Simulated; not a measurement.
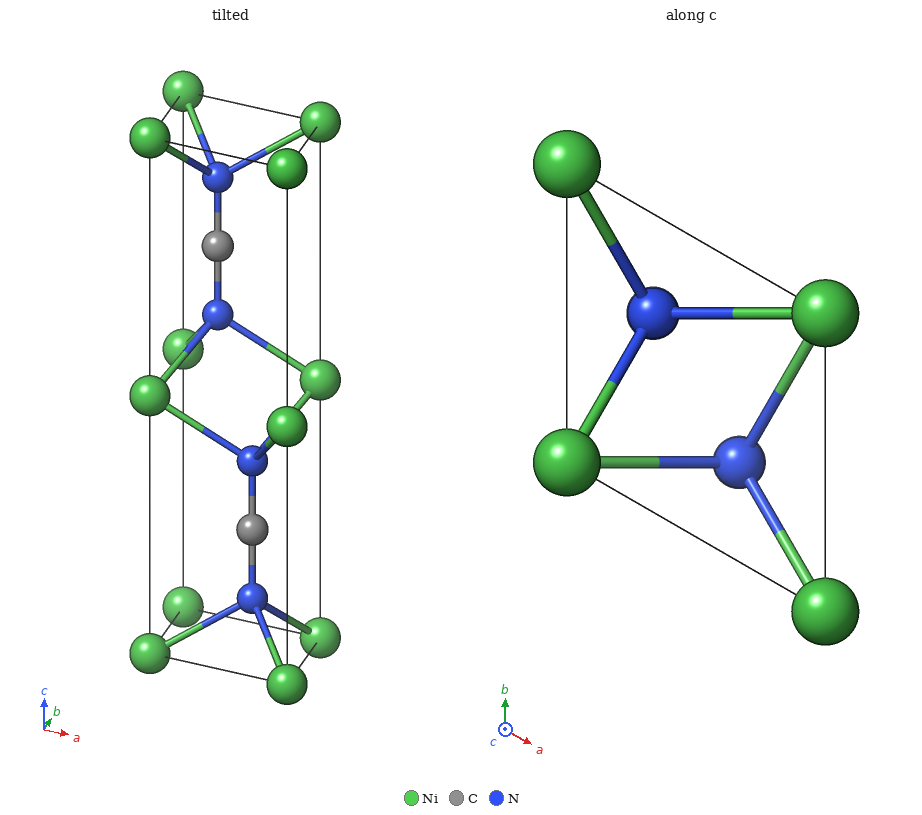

The structure above is drawn in ball-and-stick style and viewed slightly off an axis and along the c axis. The box is the conventional unit cell; atoms on or close to its faces, edges and corners are drawn wherever they repeat. Cell: a = 3.14 Å, b = 3.14 Å, c = 9.29 Å, α = 90.00°, β = 90.00°, γ = 120.00°.

The structure comes from a measured structure from the Crystallography Open Database. Earlier steps of the study may have refined or changed the cell and positions. The program was used for an electronic-structure calculation on it.

What can be read from this drawing?

Answer. The structure is one of NiCN2. The symmetry is that of P6_3/mmc (No. 194), on a primitive hexagonal lattice. It belongs to the family called delafossite (2H) type. Cell content: 2 Ni, 2 C, 4 N, that is 2 formula units. Ni bonds to six N in a distorted octahedral arrangement at about 2.1 Å. Each C has two N in a linear arrangement at about 1.2 Å. N is coordinated by three Ni and one C in a distorted tetrahedral arrangement (about 2.1 Å to Ni, 1.2 Å to C). The bonds build a three-dimensional framework.

Setup: unnamed code, DFT LDA, scalar-relativistic, plane waves, PAW; plane waves up to 420 eV, 15×15×4 k-mesh, Gaussian smearing of 0.1 eV, collinear spins.

Which atoms carry magnetic moments in this run, and how do they order?

Answer. The state reached is antiferromagnetic. Sizes: Ni 1.0 μB; net moment 0.0 μB in the run's cell of 8 atoms.

What does the calculation say: metal or gapped?

Answer. A semiconductor at this level, with a gap of 0.37 eV, indirect.

Is this the optimised geometry for these settings?

Answer. No. The largest force is 0.28 eV/Å, on N. The pressure is -13.8 GPa, so the cell would contract.

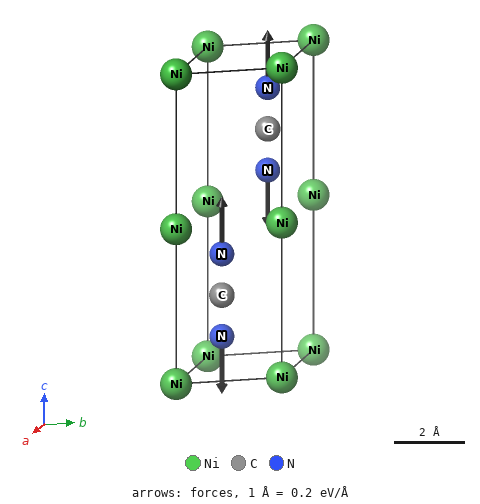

The forces as arrows. The run's cell of 8 atoms is drawn.

Timing: the LDA single point behind this (8 atoms in its input) took 5.2 min of wall time on 2 threads of Arm Neoverse V1. Command: `dft run input.yaml --threads 2 --pin off --max-ram 5120MiB --backend cpu --events-out ev --progress --plain --runs-dir out`. The host was shared, and the program was a development build.
